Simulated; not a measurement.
# Ti2O3: what the fields show

The calculation's input:

```
crystal:
  lattice:
    - [5.1555033072, 0.0, 0.0]
    - [0.0, 3.0149673, 0.0]
    - [-1.4725140342, 0.0, 7.0798781824]
  atoms:
    - { symbol: Ti, position: [0.159344, 0.25, 0.6596335] }
    - { symbol: Ti, position: [0.26757601, 0.25, 0.02354785] }
    - { symbol: Ti, position: [0.73242399, 0.75, 0.97645215] }
    - { symbol: Ti, position: [0.840656, 0.75, 0.3403665] }
    - { symbol: O, position: [0.05941286, 0.75, 0.84812876] }
    - { symbol: O, position: [0.21069057, 0.75, 0.50475977] }
    - { symbol: O, position: [0.51716424, 0.25, 0.83273224] }
    - { symbol: O, position: [0.48283576, 0.75, 0.16726776] }
    - { symbol: O, position: [0.78930943, 0.25, 0.49524023] }
    - { symbol: O, position: [0.94058714, 0.25, 0.15187124] }
basis:
  ecutwfc: 420
kpoints:
  mp_grid: { grid: [8, 12, 6] }
hamiltonian:
  xc: pbesol
scf:
  occupations: { method: gaussian, width: 0.01 }
output:
  forces: true
  stress: true
  eigenvalues: true
  write_density: true
  write_potential: true
  elf: true
  volumetric_format: npy
relax:
  adjacent_minimum: "off"
  f_tol: 0.005
  max_steps: 80
  cell: { stress_tol: 0.05 }
```

Launched as:

```sh
dft run input.yaml --threads 2 --pin off --max-ram 5120MiB --backend cpu --events-out ev --progress --plain --runs-dir out
```

Below, planes, directions and counts refer to the conventional cell (a = 5.06 Å, b = 2.95 Å, c = 7.32 Å, α = 90.00°, β = 101.56°, γ = 90.00°).

The fields are those of the run's last geometry, not of the input's.

Space group P2₁/m; a structure from a database of computed crystals, not necessarily the ambient phase; computed without spin polarisation.

Method: DFT PBEsol, scalar-relativistic, plane waves, PAW.

In a PAW calculation such maps are meaningful between the atoms, not at the nuclei.

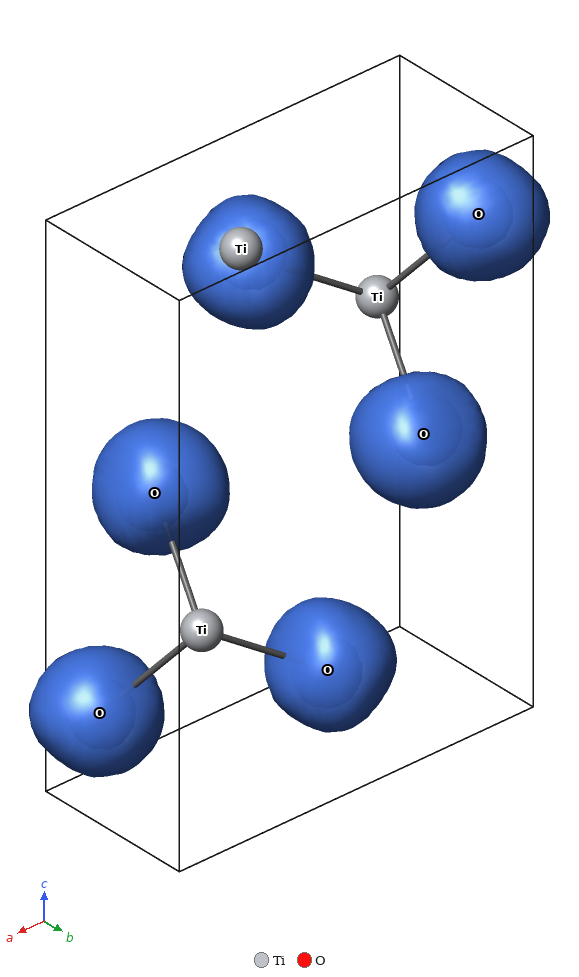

Figure 1. Isosurface of the ELF at 0.75 (blue), seen at an oblique angle. Core shells and regions of very low density are left out. Sticks mark near contacts.

### Where are the electrons localised?

At this value the surface marks out six regions wrapped around O (the valence shell of each), counted in one cell of 10 atoms. Regions shared between cells count once. Profiles from the grid: Ti–O (1.91 Å): the ELF peaks at about 0.80 in the valence shell of O, 0.6 Å from its nucleus, and is about 0.25 at the midpoint; no shared electron pair shows on this line. Ti–Ti (2.61 Å): the ELF is about 0.30 at the midpoint.

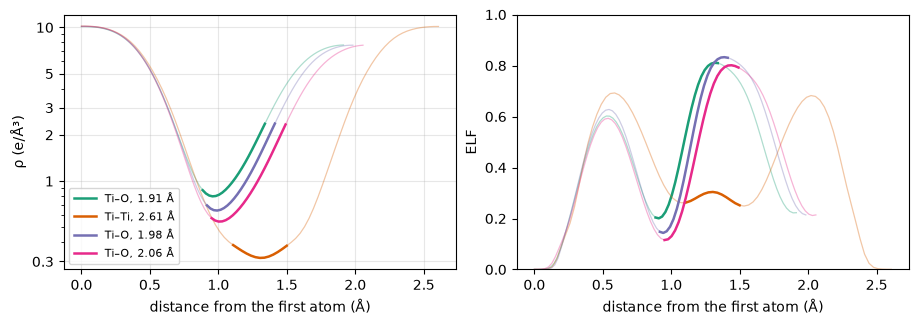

Figure 2. Valence electron density and ELF along straight lines between neighbouring atoms. Thin, pale parts lie inside the atomic spheres.

### Compare the contacts.

Ti–O (1.91 Å): the density is about 0.8 e/Å³ at the midpoint; the ELF peaks at about 0.80 in the valence shell of O, 0.6 Å from its nucleus, and is about 0.25 at the midpoint: no shared electron pair shows on this line.
Ti–Ti (2.61 Å): the density is about 0.32 e/Å³ at the midpoint; the ELF is about 0.30 at the midpoint.
Ti–O (1.98 Å): ρ is about 0.64 e/Å³ halfway; the ELF peaks at about 0.85 in the valence shell of O, 0.6 Å from its nucleus, and is about 0.15 at the midpoint: no shared electron pair shows on this line.
Ti–O (2.06 Å): the density is about 0.55 e/Å³ at the midpoint; the ELF peaks at about 0.80 in the valence shell of O, 0.6 Å from its nucleus, and is about 0.15 at the midpoint; no localised pair shows between them.

A run of the PBEsol cell relaxation behind this (10 atoms in its input) took 6.5 min on 2 threads of AMD EPYC 7R43 (Zen 3), with a peak memory of 1 GiB. The host was shared, and the program was a development build.
